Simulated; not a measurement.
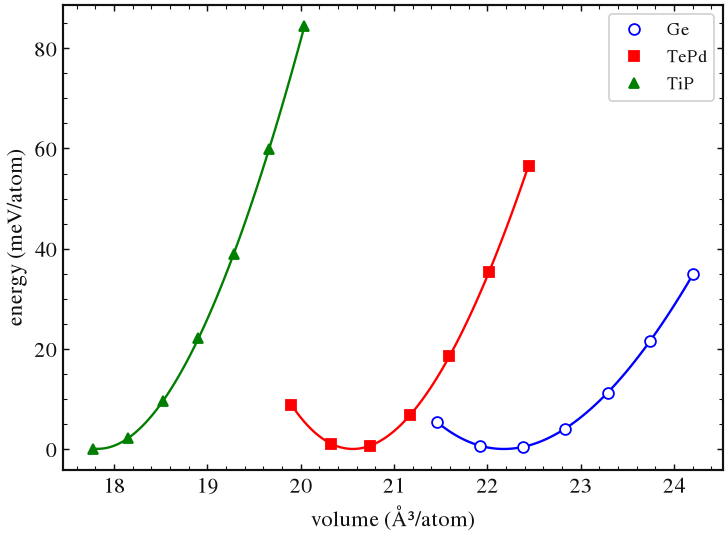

The picture above shows the energy against volume, with one curve for each compound, for Ge, TePd and TiP (all in space group P6_3/mmc (No. 194)).

Calculation: plane-wave DFT, no spin polarisation; energies at scaled volumes of the given cell, shape and fractions fixed, counted from the fit's minimum, third-order Birch-Murnaghan fit. Level: LDA.

- occupations: Fermi–Dirac
- smearing width: 0.05 eV
- potentials: built-in PAW
- wave cutoff: 420 eV
- density cutoff: 1680 eV

Settings that differ: Ge: k mesh 8×8×4; TePd: k mesh 7×7×5; TiP: k mesh 7×7×6.

Order the curves by fitted equilibrium volume, smallest first.

Answer. TiP 17.827, TePd 20.558, Ge 22.176 Å³/atom.

Order the curves by fitted bulk modulus, smallest first.

Answer. Ge 70.5, TiP 119.9, TePd 125.6 GPa.

Caveats: the fit and the printed pressures may not fully agree, or the minimum may lie near the end of the range (TiP); the atomic fractions, and in a volume scan the shape, are frozen while scaling, which makes layered, chain and framework solids too stiff.

Time and hardware: 3 timed runs behind this (LDA equation of state; inputs of 4 atoms) took 13 to 36 s of wall time each, on 2 threads of various AMD EPYC, Arm Neoverse and Intel Xeon processors. The hosts were shared, so the times are rough. The program was a development build.
